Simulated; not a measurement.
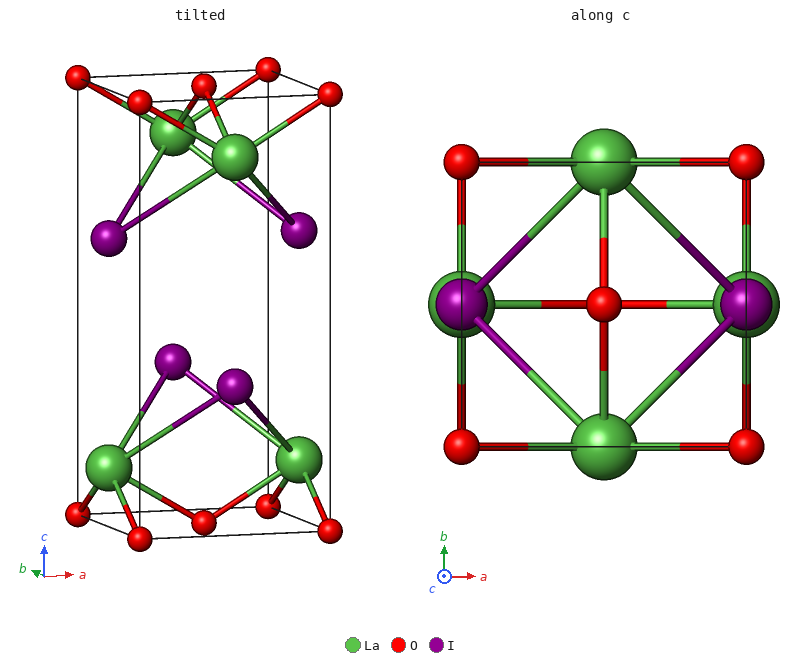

Structure drawing (ball-and-stick), viewed slightly off an axis and along the c axis. The conventional unit cell is outlined; an atom on or near a face, edge or corner is repeated at each equivalent position. Cell: a = 4.16 Å, b = 4.16 Å, c = 9.15 Å, α = 90.00°, β = 90.00°, γ = 90.00°.

Origin: a structure as deposited in the Crystallography Open Database, scaled to 100.8 % of the listed volume; unrelaxed. It went into a calculation with the program.

> Summary of the structure:

The structure is one of LaIO. Space group P4/nmm (No. 129), lattice primitive tetragonal. The structure is of the kind named PbFCl type. The cell holds 6 atoms (2 La, 2 I, 2 O), Z = 2.

Method used: DFT, PAW plane waves, PBE. It ran with an energy cutoff of 420 eV, k-points on a 6×6×3 grid, cold smearing of 0.25 eV, no spin polarisation.

> Metal or not?

An insulator at this level, with a gap of 3.12 eV on the k-mesh.

> What charge does Bader's analysis assign to each element?

La +1.99 e; I -0.68 e; O -1.31 e.

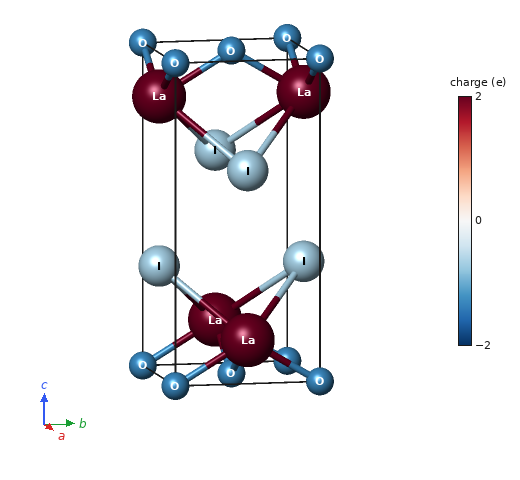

The atoms coloured by those charges. The run's cell of 6 atoms is drawn.

> Is this an equilibrium geometry for the method given?

No. The largest force is 0.65 eV/Å, on La. The pressure is -0.2 GPa, so the cell would contract.

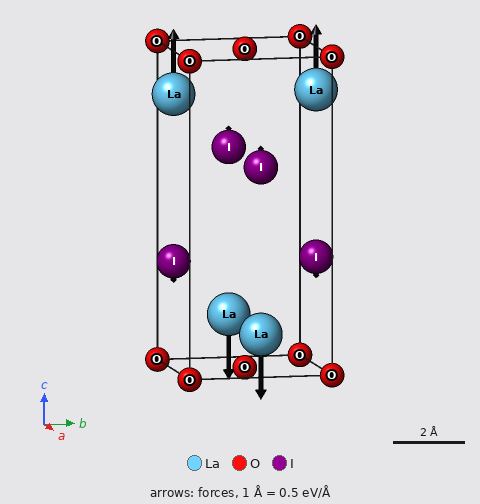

The forces as arrows. The run's cell of 6 atoms is drawn.

Time and hardware: the run behind this (6 atoms in its input) needed 56 s of wall time on one thread (processor not recorded). The program was a development build.
